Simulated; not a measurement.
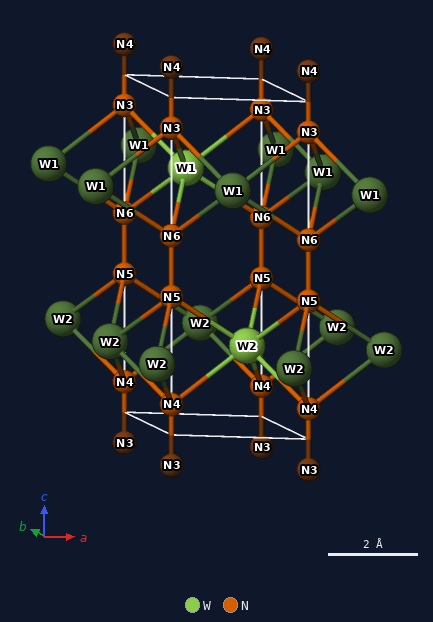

The structure as given in the input (ball-and-stick view of the cell of the calculation, seen slightly off an axis; neighbours outside the cell are drawn fainter; atoms are numbered from 1 in the order of the input). Near neighbours in the crystal (not all of them lie inside the picture): W has 6 N at 2.21 Å; N has 1 N at 1.41 Å and 3 W at 2.21 Å.

# Run report: WN$_{2}$, single-point calculation

The run: single-point calculation of WN$_{2}$ (6 atoms in the cell). Method and program: DFT, PBE, plane waves, PAW, no spin polarisation.

The structure derives from a Materials Project entry. Some settings of this run were made unusual or wrong on purpose. Figures and captions count atoms from 1; the log counts them from 0 in places.

Input:
```yaml
crystal:
  lattice:
    - [3.1654825688, 0.0, 0.0]
    - [-1.5827412844, 2.7413883198, 0.0]
    - [0.0, 0.0, 7.7860785296]
  atoms:
    - { symbol: W, position: [0.3333333333, 0.6666666667, 0.75] }
    - { symbol: W, position: [0.6666666667, 0.3333333333, 0.25] }
    - { symbol: "N", position: [0.0, 0.0, 0.9096526723] }
    - { symbol: "N", position: [0.0, 0.0, 0.0903473277] }
    - { symbol: "N", position: [0.0, 0.0, 0.4096526723] }
    - { symbol: "N", position: [0.0, 0.0, 0.5903473277] }
basis:
  ecutwfc: 420
kpoints:
  mp_grid: { grid: [1, 1, 1] }
hamiltonian:
  xc: pbe
scf:
  occupations: { method: gaussian, width: 0.05 }
  max_iter: 80
output:
  forces: true
  eigenvalues: true
  stress: true
```

Hardware: 2 threads of Intel Xeon @ 2.50GHz (Skylake/Cascade Lake), 64 GiB of memory available, shared host.

Run as:
```bash
dft run input.yaml --threads 2 --pin off --max-ram 5120MiB --backend cpu --events-out ev --progress --plain --runs-dir out
```

What the program printed:
```
Engine: dft, x86_64-unknown-linux-gnu
Pseudopotentials: kind: paw
Pseudopotential: W, paw, valence charge 14, recommended cutoff 420 eV (normal), W.paw
Pseudopotential: N, paw, valence charge 5, recommended cutoff 420 eV (normal), N.paw
Functional definition: PBE
  parameter kappa = 0.804
  parameter beta = 0.06672455060314922
  exchange = pbe_x(kappa = kappa, mu = beta*pi^2/3)
  correlation = pbe_c(beta = beta)
Crystal: 6 atoms, lattice volume = 67.566 Å³
Basis set: ecut = 420 eV, 1323 PW (Γ), exchange–correlation on 48×48×108 points (8 copies of the dense FFT grid, shifted against one another)
Bands: 30, of which v1, the nominal top of the filled ones, is band 24 counted from 1 (23 counted from 0)
Symmetry: 24 space group operations
Space group: P63/mmc (ITA 194), of the structure as read, at distance tolerance 4.1e-5 Å
k-points: 1
Non-local potential: W, projectors of the file, l = 0: 3, l = 1: 2, l = 2: 2, l = 3: 1
Non-local potential: N, projectors of the file, l = 0: 2, l = 1: 2, l = 2: 1
PAW form: soft (Blöchl's): semilocal exchange-correlation on the pseudo side does not see the compensation charge
PAW one-centre angular grid: W, 590 points (default); XC on 64 Gauss nodes
PAW one-centre angular grid: N, 110 points (default); XC on 64 Gauss nodes
Initial density: superposition of atomic densities (neutral atoms: chi_scale 0, normalization atom), corrected by the library's trained network
Initial wavefunctions: pseudopotential atomic-orbital guess
Functional: x = pbe(κ = 0.804, μ = 0.2195149727645171), c = pbe(β = 0.06672455060314922)
SCF iter   1: F=—  HF=-22300.586068 eV  |F-HF|=—  |Δ(HF+E_count)|=         —  Δρ=6.12e-2  dr2=3.68e0  ethr=1.77e-3  ⟨swp⟩=6.0  Hψ=128  notcnv=0
preconditioner: auto → Resta (q_TF=auto, 2.577 Å⁻¹)  ε∞=8.5  [insulator: Δε(μ)=2.003 eV  Ē_g=9.346 eV  σ=0.050 eV  W_gap=1.00  n_scr=24 (ndim 8)  ℏωp=25.6 eV  f_vac=0.000  D(μ)=0.00/eV (n_scr^D=0)  ε∞_Penn≈8.5]
SCF iter   2: F=—  HF=-22299.990757 eV  |F-HF|=—  |Δ(HF+E_count)|=   5.95e-1  Δρ=3.30e-2  dr2=1.00e0  ethr=1.77e-3  ⟨swp⟩=2.0  Hψ=47  notcnv=0  defer=1
SCF iter   3: F=—  HF=-22299.800883 eV  |F-HF|=—  |Δ(HF+E_count)|=   1.90e-1  Δρ=7.65e-3  dr2=5.18e-2  ethr=1.77e-3  ⟨swp⟩=2.0  Hψ=40  notcnv=0  defer=1
SCF iter   4: F=—  HF=-22299.813075 eV  |F-HF|=—  |Δ(HF+E_count)|=   1.22e-2  Δρ=1.90e-3  dr2=2.68e-3  ethr=1.08e-4  ⟨swp⟩=2.0  Hψ=48  notcnv=0  defer=1
SCF iter   5: F=—  HF=-22299.816178 eV  |F-HF|=—  |Δ(HF+E_count)|=   3.10e-3  Δρ=4.91e-4  dr2=1.12e-4  ethr=5.58e-6  ⟨swp⟩=2.0  Hψ=48  notcnv=0
automatic band count: iteration 5 solves 29 bands in place of 30: the levels show a gap, and the empty bands left out lie too high to hold charge; the band table lists the bands solved (type scf.n_extra_bands for more)
SCF iter   6: F=—  HF=-22299.816509 eV  |F-HF|=—  |Δ(HF+E_count)|=   3.31e-4  Δρ=1.09e-4  dr2=1.01e-5  ethr=2.33e-7  ⟨swp⟩=2.0  Hψ=45  notcnv=0
SCF iter   7: F=—  HF=-22299.816524 eV  |F-HF|=—  |Δ(HF+E_count)|=   1.51e-5  Δρ=2.28e-5  dr2=4.79e-7  ethr=2.10e-8  ⟨swp⟩=2.0  Hψ=45  notcnv=0
SCF iter   8: F=-22299.816525 eV  HF=-22299.816525 eV  |F-HF|=2.57e-8  |Δ(HF+E_count)|=   3.19e-7  Δρ=4.55e-6  dr2=9.64e-9  ethr=2.08e-10  ⟨swp⟩=7.0  Hψ=122  notcnv=0
SCF 1 converged in 8 iterations: F = -22299.816525 eV  dr2 = 9.64e-9
  greatest PAW one-centre occupation: 1.000 electrons in one spin orbital (limit 2), on the W atom at site 1 (counted from 0), in its partial waves of l = 0
```

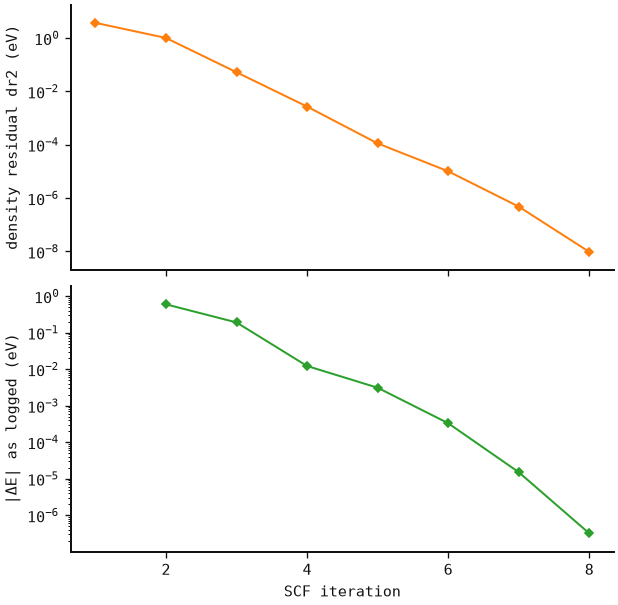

Convergence of the self-consistent field: density residual dr2 and size of the energy change against the SCF iteration. The residual falls at every step.

```
SCF converged after 8 iterations
Free energy (F): -22299.816525 eV
Harris-Foulkes:  -22299.816525 eV  (|F-HF|=2.57e-8)
Internal energy: -22299.816525 eV  (E = F + TS)
E sigma→0 (E₀):  -22299.816525 eV
Fermi energy:    15.340303 eV
--- Per-component energies (eV) ---
  E_band       = -267.723344
  E_kinetic    = 1423.067157
  E_local      = -2440.444625  (includes V_loc(G=0)·N_el)
  E_nonlocal   = 188.171165
  E_hartree    = 831.652973
  E_xc         = -768.836814
  E_vxc        = -776.056642  (∫ρ·V_xc dr)
  E_paw        = -17633.644384  (= ΣΔE_a)
  E_vpaw       = -325.766169  (= ΣTr[D̂ρ^β])
  E_aug_tail   = 0.000236  (compensation charges beyond the density's cutoff)
  E_ewald      = -3899.782234
  E_smearing   = -0.000000  (= −TS)
  E_closure    = -0.000000  (closes the sum)
  Σ components = -22299.816525   (vs F -22299.816525, Δ=0.00e0)
--- Forces (eV/Å), atoms counted from 1 ---
  atom   1  W     -0.00000000    -0.00000000     0.00000000
  atom   2  W      0.00000000     0.00000000     0.00000000
  atom   3  N      0.00000000    -0.00000000    -2.00646495
  atom   4  N     -0.00000000     0.00000000     2.00646495
  atom   5  N     -0.00000000     0.00000000    -2.00646495
  atom   6  N      0.00000000    -0.00000000     2.00646495
  max |Σ_I F_I| component: 4.14e-25 eV/Å
--- Stress (GPa, compression-positive) ---
        5.876002      -0.000000       0.000000
       -0.000000       5.876002       0.000000
        0.000000       0.000000     -60.003962
  P = ⅓ Tr σ = -16.0840 GPa (-160.840 kbar)
--- Band table (eV) ---
  k-point 0: bands = ["-59.0543", "-59.0541", "-23.3185", "-23.3185", "-23.3184", "-23.3184", "-23.1175", "-23.0941", "-5.1460", "-4.4334", "0.3683", "3.7093", "5.0530", "9.0325", "9.0325", "9.8574", "9.8574", "10.0148", "11.2679", "11.2679", "13.1388", "13.2000", "13.2000", "14.3118", "16.3696", "16.3696", "17.4698", "17.4771", "17.4771"]
```

Outcome:

```csv
quantity,value
outcome,converged
space group (tolerance 0.01 Å),P6₃/mmc (194)
electrons treated,48
free energy,−22299.8165 eV
Fermi energy,15.340 eV
gap on the k-point mesh,2.06 eV
pressure,−16.08 GPa
largest force (length of the vector),2.006 eV/Å
wall time,0.72 s (CPU time 1.2 s)
peak memory,0.35 GiB
```

Diagnosis:

The input was spoiled on purpose: one k-point for a small cell (`kpoints.mp_grid.grid`). One point cannot sample the zone of a small cell. The program still converged, but the numbers can't be taken as results for the intended system.
